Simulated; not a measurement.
System: Hf₂Cu, space group I4/mmm (No. 139).

Starting cell:
```
CELL_PARAMETERS angstrom
3.15837 0.00000 0.00000
0.00000 3.15837 0.00000
0.00000 0.00000 11.14275
ATOMIC_POSITIONS crystal
Hf 0.00000 0.00000 0.34400
Hf 0.50000 0.50000 0.15600
Hf 0.50000 0.50000 0.84400
Hf 0.00000 0.00000 0.65600
Cu 0.00000 0.00000 0.00000
Cu 0.50000 0.50000 0.50000
```

Computed with an electronic-structure code: energy, stress and cell of a relaxed crystal along a series of strains, atoms and what the cell freedom names relaxed within the symmetry; plane waves with PAW datasets, Γ-centred k mesh; energies extrapolated to zero smearing. Level: r2SCAN, no spin polarisation.

```tsv
setting	value
wave cutoff	500 eV
k mesh	12×12×4
occupations	Gaussian
smearing width	0.1 eV
strain kind	stretch along c with a and b held
cell freedom	cell held, only c stretched
```

Describe the result: the energy change against strain. The strain takes the values −6, −4, −2, 0, 2, 4, 6 %.

The energy rises on both sides of the starting structure, which is therefore the lowest of these points. The energy change is 40.92 meV/atom at strain −6 % and 33.85 meV/atom at 6 %; the lowest computed point is at strain 0 % (0.00 meV/atom), in a single well. The solid is metallic at every point.

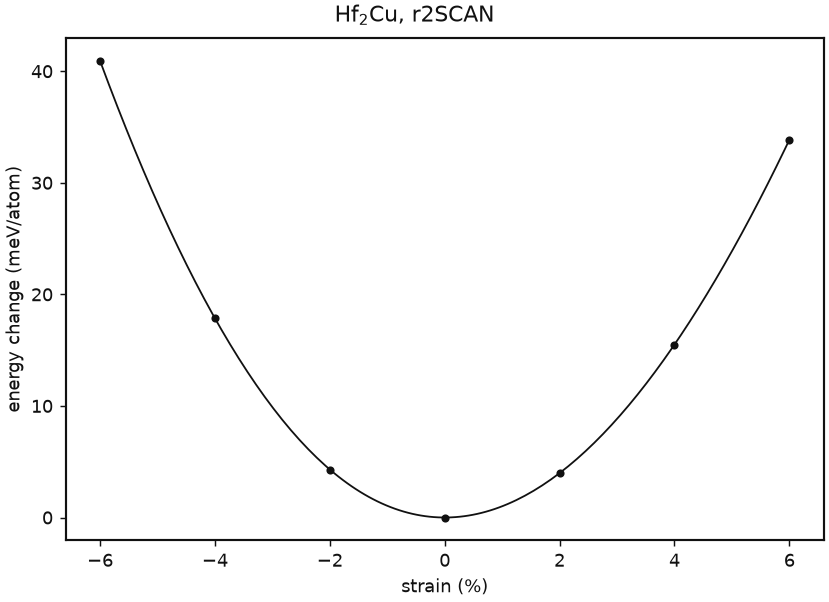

Limits of the calculation: given cell holds a small stress on this mesh.

Wall times with 6 atoms in the input: r2SCAN single point, 31 s; r2SCAN relaxation (6 runs), 99 s to 2.2 min each. They ran on one thread of AMD EPYC 9R45 (Zen 5). Launch command: `dft run input.yaml --threads 1 --pin off --max-ram 2560MiB --backend cpu --events-out ev --progress --plain --runs-dir out`. The times give a sense of scale, and aren't a controlled comparison. The hosts were shared, so the times are rough. The program was a development build.
